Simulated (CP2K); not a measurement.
# CuPd: 6 runs along one coordinate

System: CuPd (2 atoms in the cell).
Method: Kohn-Sham DFT of a periodic cell, PBEsol, GTH-PBE with UZH-TZVP basis, no spin polarisation (CP2K 2026.2).

The 6 runs differ only in the geometry, by an even scaling of the cell at fixed fractional positions. The structure derives from a Materials Project entry.

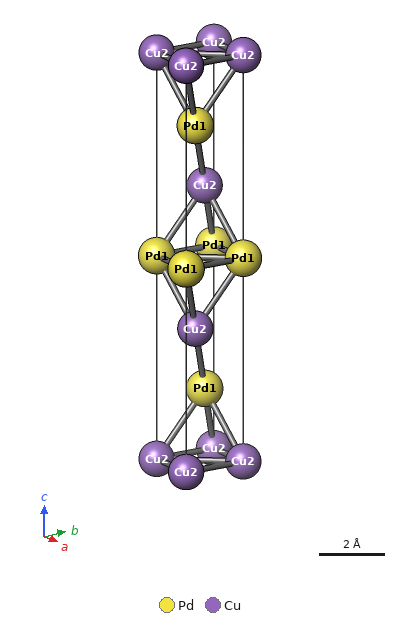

Figure 1. The structure of run 4 (ball-and-stick view of the cell 3 times as large as that of the calculation, set on its symmetry axes, seen slightly off an axis; atoms are numbered from 1 in the order of the input). An atom can appear more than once, as a periodic image.

### Input of run 4
```
&GLOBAL
  PROJECT cupd_eos
  RUN_TYPE ENERGY_FORCE
  PRINT_LEVEL LOW
&END GLOBAL
&FORCE_EVAL
  METHOD QS
  STRESS_TENSOR ANALYTICAL
  &DFT
    BASIS_SET_FILE_NAME BASIS_MOLOPT_UZH
    POTENTIAL_FILE_NAME POTENTIAL_UZH
    WFN_RESTART_FILE_NAME previous-RESTART.kp
    &MGRID
      CUTOFF 500
      REL_CUTOFF 60
      NGRIDS 5
    &END MGRID
    &QS
      METHOD GPW
      EPS_DEFAULT 1.0E-10
    &END QS
    &KPOINTS
      SCHEME MONKHORST-PACK 11 11 11
      GAMMA_CENTERED T
      SYMMETRY T
      SYMMETRY_BACKEND SPGLIB
    &END KPOINTS
    &SCF
      SCF_GUESS RESTART
      EPS_SCF 1.0E-6
      MAX_SCF 100
      ADDED_MOS 16
      CHOLESKY OFF
      EPS_EIGVAL 1.0E-7
      &DIAGONALIZATION ON
        ALGORITHM STANDARD
      &END DIAGONALIZATION
      &MIXING ON
        METHOD BROYDEN_MIXING
        ALPHA 0.4
        BETA 1.5
        NBUFFER 8
      &END MIXING
      &SMEAR ON
        METHOD FERMI_DIRAC
        ELECTRONIC_TEMPERATURE [K] 580.226
      &END SMEAR
    &END SCF
    &XC
      &XC_FUNCTIONAL
        &GGA_X_PBE_SOL
        &END GGA_X_PBE_SOL
        &GGA_C_PBE_SOL
        &END GGA_C_PBE_SOL
      &END XC_FUNCTIONAL
    &END XC
    &PRINT
      &KPOINTS ON
      &END KPOINTS
      &MULLIKEN ON
      &END MULLIKEN
      &MO ON
        ENERGIES T
        OCCUPATION_NUMBERS T
        &EACH
          QS_SCF 0
        &END EACH
        ADD_LAST NUMERIC
      &END MO
    &END PRINT
  &END DFT
  &SUBSYS
    &CELL
      A 4.5293641014 0.0000000000 0.0000000000
      B 3.7083826420 2.6005840390 0.0000000000
      C 3.7083826420 1.1707037142 2.3221735847
      PERIODIC XYZ
    &END CELL
    &COORD
      Pd  5.9730646927 1.8856438766 1.1610867923
      Cu  0.0000000000 0.0000000000 0.0000000000
    &END COORD
    &KIND Pd
      BASIS_SET TZVP-MOLOPT-PBE-GTH-q18
      POTENTIAL GTH-PBE-q18
    &END KIND
    &KIND Cu
      BASIS_SET TZVP-MOLOPT-PBE-GTH-q11
      POTENTIAL GTH-PBE-q11
    &END KIND
    &PRINT
      &ATOMIC_COORDINATES ON
      &END ATOMIC_COORDINATES
      &CELL ON
      &END CELL
      &SYMMETRY ON
      &END SYMMETRY
    &END PRINT
  &END SUBSYS
  &PRINT
    &FORCES ON
    &END FORCES
    &STRESS_TENSOR ON
    &END STRESS_TENSOR
  &END PRINT
&END FORCE_EVAL
```

Command:
```bash
OMP_NUM_THREADS=1 cp2k.psmp -i cupd_eos.inp -o cupd_eos.out
```

Run 2 differs from it as follows:
```diff
-      A 4.5293641014 0.0000000000 0.0000000000
-      B 3.7083826420 2.6005840390 0.0000000000
-      C 3.7083826420 1.1707037142 2.3221735847
+      A 4.4387524063 0.0000000000 0.0000000000
+      B 3.6341950012 2.5485583412 0.0000000000
+      C 3.6341950012 1.1472833299 2.2757175966
-      Pd  5.9730646927 1.8856438766 1.1610867923
+      Pd  5.8535712043 1.8479208356 1.1378587983
```

### Results, with one run withheld

```tsv
run	volume per atom (Å³)	free energy per atom, from the lowest run given (meV)	pressure (GPa)
1	12.604	19.83	10.56
2	12.872	?	?
3	13.140	0.00	1.46
4	13.676	7.45	−5.62
5	13.945	19.36	−8.54
6	14.213	35.86	−11.11
```

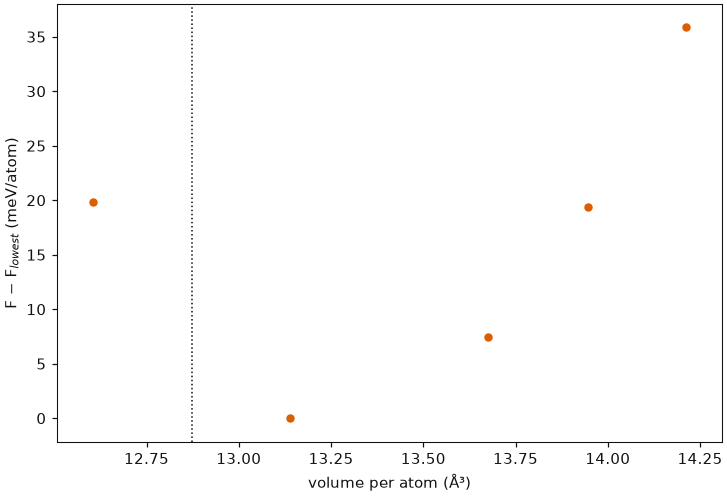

Figure 2. Free energy per atom of the runs given; the dotted line marks run 2.

What should run 2 give?

A cubic polynomial in V^(−2/3) (the Birch–Murnaghan form), fitted to the 5 runs given, misses them by at most 0.02 meV per atom. With x = V^(−2/3) − 0.17642 Å⁻², it reads F = 2.3049 − 2455 x + 5.388e+05 x² + 2.3282e+06 x³ (meV per atom). At run 2 it gives 6.05 meV per atom, and the run itself gives 6.29. The slope of the fit gives a pressure −dF/dV of 5.82 GPa there, and the run prints 5.73 GPa. The two needn't agree exactly: the fit is approximate, and the printed stress carries an error of its own. The fit has its minimum at 13.242 Å³ per atom, where V d²F/dV² gives 190 GPa. Cell shape and fractional positions are held, so this is the stiffness under even scaling; the relaxed bulk modulus wasn't computed.

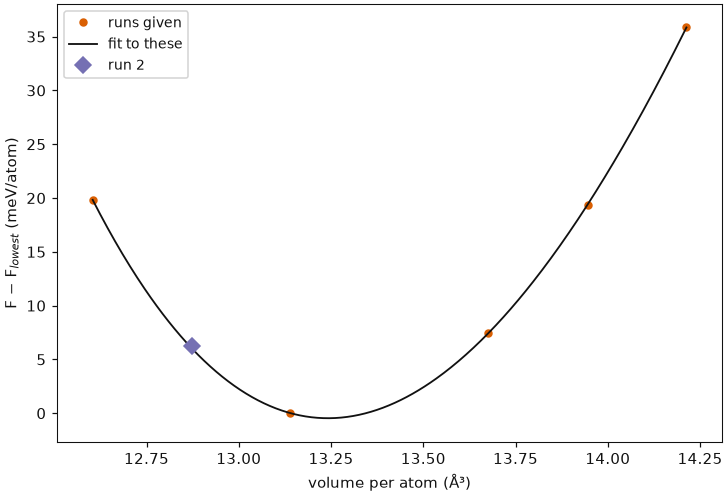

Figure 3. The fit and the withheld run.

### Some lines of the output (run 2)
```
[...]
 CELL| Volume [angstrom^3]:                                            25.743872
 CELL_REF| Volume [angstrom^3]:                                        25.743872
                        Smear method:                                FERMI_DIRAC
  Step     Update method      Time    Convergence         Total energy    Change
  Fermi energy:                                                 0.42240320735052
  Total energy:                                              -174.20293635615150
  Total energy (extrapolated to T->0):                       -174.20282855082641
 MO| E(Fermi):            0.422403 a.u.         11.494176 eV
```

Run times: 6 timed runs behind this (PBEsol single point; inputs of 2 atoms) needed 4.3 to 8.6 min of wall time each (median 6.7 min), on one thread of Arm Neoverse V2. The hosts were shared with other jobs, which can slow a run.
